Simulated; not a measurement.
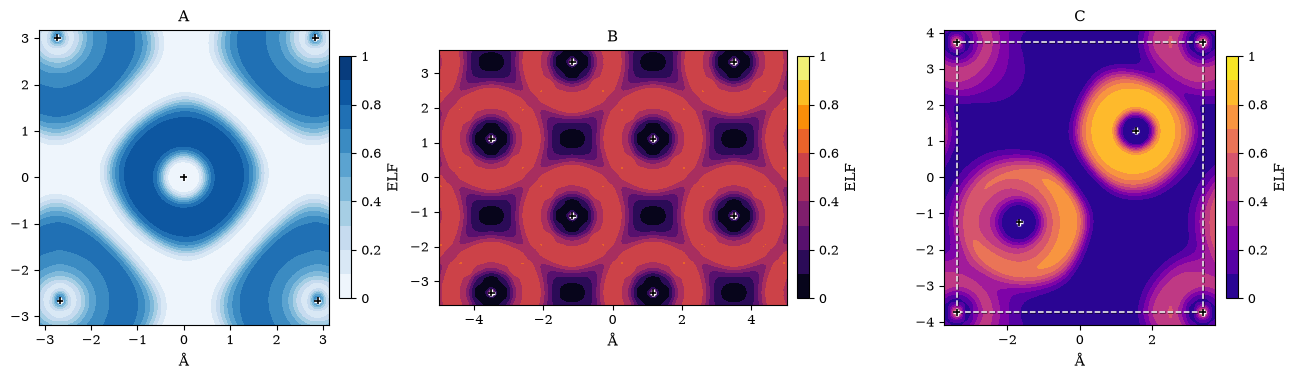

The electron localisation function of 3 systems, each on a plane through atoms (crosses mark nuclei in the plane).

These are results of DFT PBEsol, scalar-relativistic, plane waves, PAW, not measurements.

System 1: CsI, the (011̄) plane of the conventional cell. Space group P1; a structure from a database of computed crystals, not necessarily the ambient phase; changed on purpose from its base cell (all atoms moved at random, cell strained at random).

System 2: BiTeBr, the (110) plane of the conventional cell. Space group P1; a structure from a database of computed crystals, not necessarily the ambient phase; changed on purpose from its base cell (one atom moved).

System 3: Te, the (011̄) plane of the conventional cell. Space group R-3m; a structure from a database of computed crystals, not necessarily the ambient phase; changed on purpose from its base cell (strained and moved within a subgroup); computed pressure about −3 GPa in this cell.

### Which map belongs to which system?

Panel A is system 1, CsI: the plane holds Cs and I. Cs–I (3.77 Å): the ELF peaks at about 0.75 in the valence shell of I, 1.3 Å from its nucleus, and drops to about 0.05 between the two atoms; a largely ionic contact. Panel B is system 3, Te: the plane holds Te. Te–Te (3.22 Å): the ELF peaks at about 0.60 between the atoms. Panel C is system 2, BiTeBr: the plane holds Bi, Te and Br. Bi–Te (3.03 Å): the ELF peaks at about 0.65 in the valence shell of Te, 1.3 Å from its nucleus, and drops to about 0.35 between the two atoms.

Time and hardware: 3 timed runs behind this (PBEsol single point) took 19 s to 2.1 min of wall time each, on one thread (processor not recorded). Launch command: `dft run input.yaml --threads 1 --pin off --max-ram 1331MiB --backend cpu --events-out ev --progress --plain --runs-dir out`. The program was a development build.
